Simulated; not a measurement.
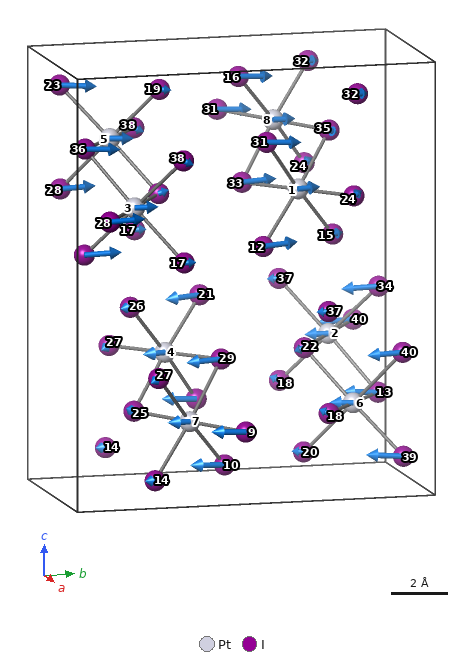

This is a relaxation of crystalline PtI4 (built on the database_61 type). The starting structure is drawn; blue arrows show the displacements (the part carried along by the change of the cell is left out), 5 times their true length.

Style: ball-and-stick. Shown: the cell of the calculation, slightly off an axis.

Case: structure listed in a database for this formula (Pbca, No. 61).

Method: DFT PBE, scalar-relativistic, plane waves, PAW. (plane-wave cutoff 420 eV; k-point mesh 4 × 2 × 2; occupations gaussian; smearing width 0.02 eV; no spin polarisation; cell and atoms relaxed; force threshold 0.01 eV/Å; at most 80 steps)

**Which element moves most?**

Iodine: up to 0.27 Å, against 0.18 Å for platinum.

**What happened in the run?**

The energy falls by 6.8 meV per atom in 7 accepted moves (9 points after the start). The largest force component goes from 0.15 to 0.0036 eV/Å. The pressure goes from 0.96 to 0.00 GPa. The line search rejected the trial step at point 4 of the run, counted from 0. At 1 point the geometry stayed and the basis and grid were re-selected for the new cell (energy shift of 0.4 meV per atom at most each time). The largest moves relative to the cell, 0.27 Å, are those of I atoms. By element the largest moves are I 0.27 Å, Pt 0.18 Å. The volume changes by +9.5 %, with a 6.934 → 6.990 Å (+0.8 %), b 13.395 → 14.302 Å (+6.8 %), c 15.914 → 16.186 Å (+1.7 %). Near-neighbour distances that change, for instance: I–Pt 2.691 → 2.728 Å, I–Pt 2.819 → 2.848 Å, I–Pt 2.669 → 2.686 Å, I–Pt 2.704 → 2.708 Å. The space group stays Pbca (No. 61).

The PBE cell relaxation behind this (40 atoms in its input) needed 13 min of wall time on 4 threads of AMD EPYC 9R45 (Zen 5), with a peak memory of 8.2 GiB. The command was `dft run input.yaml --threads 4 --pin off --max-ram 10240MiB --backend cpu --events-out ev --progress --plain --runs-dir out`. The host was shared, so the time is rough. The program was a development build.
